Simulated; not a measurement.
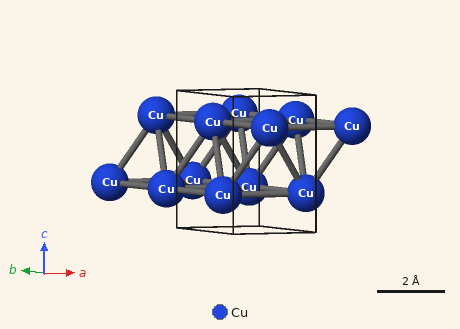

This is a crystal of Cu (set up in P6_3/mmc). The picture is a ball-and-stick view of the cell of the calculation, repeated 2 × 3 × 1 with one cell outlined, seen from a free direction.

Method: DFT r2SCAN, scalar-relativistic, plane waves, PAW. Set-up: plane-wave cutoff 500 eV; occupations gaussian; smearing width 0.1 eV; no spin polarisation. The k-mesh is chosen for each cell (18×18×10, 12×12×8).

Now this is done to it. Every copper atom is replaced by sodium, which gives Na. Cell and atoms are relaxed again (to zero pressure within 0.1 GPa, forces under 0.01 eV/Å).

What is the effect?

Answer. The volume per atom goes from 11.45 to 37.77 Å³. It is metallic before and after. The drawn cell changes as follows: a = b 2.531 → 3.771 Å (+49.0 %), c 4.130 → 6.134 Å (+48.5 %); the volume changes by +229.9 %. The space group stays P6_3/mmc (No. 194).

Drawn alike, the variant:

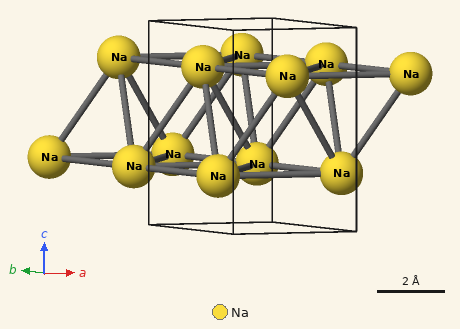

Cost: of two of the runs behind this (r2SCAN cell relaxation; inputs of 2 atoms), the shorter took 36 s of wall time and the longer 46 s, on one thread of AMD EPYC 7R43 (Zen 3). The hosts were shared with other jobs. The program was a development build.
